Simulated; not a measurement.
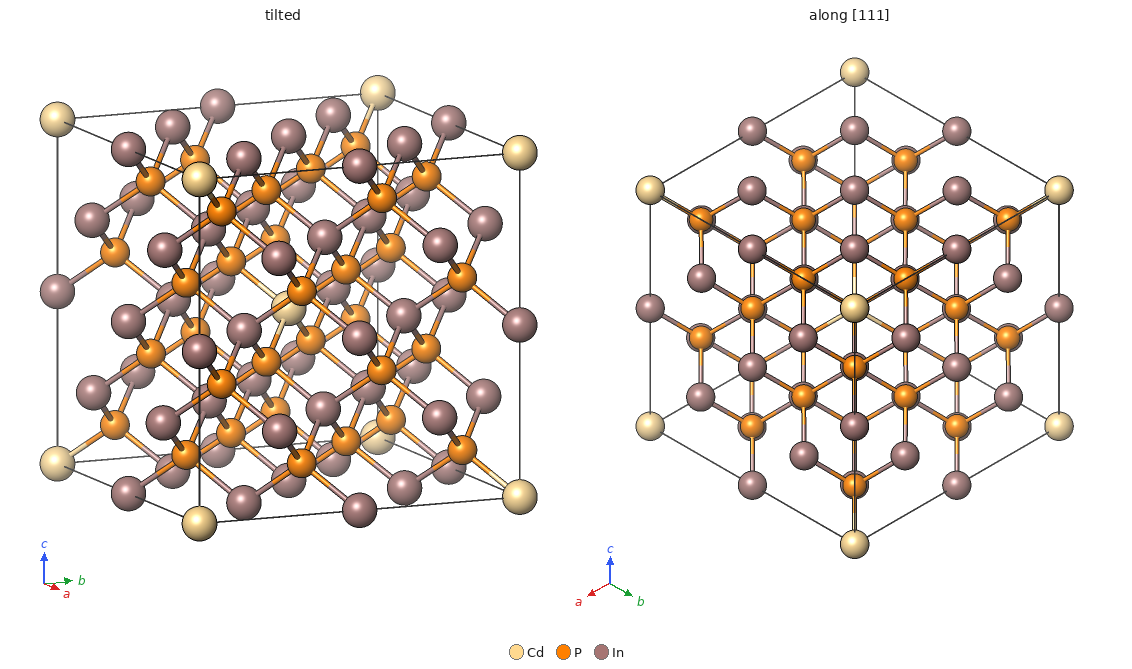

We look at a ball-and-stick model of the crystal slightly off an axis and along [111]. The frame is the drawn cell (a repeat of the simulation cell); atoms at its boundary are shown with their periodic copies. Cell: a = 11.656 Å, b = 11.656 Å, c = 11.656 Å, α = 90.00°, β = 90.00°, γ = 90.00°.

- Formula: CdIn$_{15}$P$_{16}$.
- Within 0.01 Å the space group is I-43m (No. 217), body-centred cubic.
- Content of the cell: 2 Cd, 30 In, 32 P (Z = 2).
- Cd bonds to four P in a tetrahedral arrangement at about 2.5 Å. Each In atom has four P in a tetrahedral arrangement at about 2.5 Å around it.
- The bonds build a three-dimensional framework.

Origin of the cell: a structure listed in the Materials Project, repeated into a supercell with a point defect put in. The atoms were relaxed in a fixed cell with DFT LDA, scalar-relativistic, plane waves, PAW.

The LDA relaxation behind this (32 atoms in its input) needed 1.8 min of wall time on 4 threads of Intel Xeon at 2.1 GHz (Emerald Rapids), with a peak memory of 2.7 GiB. The host was shared, and the program was a development build.
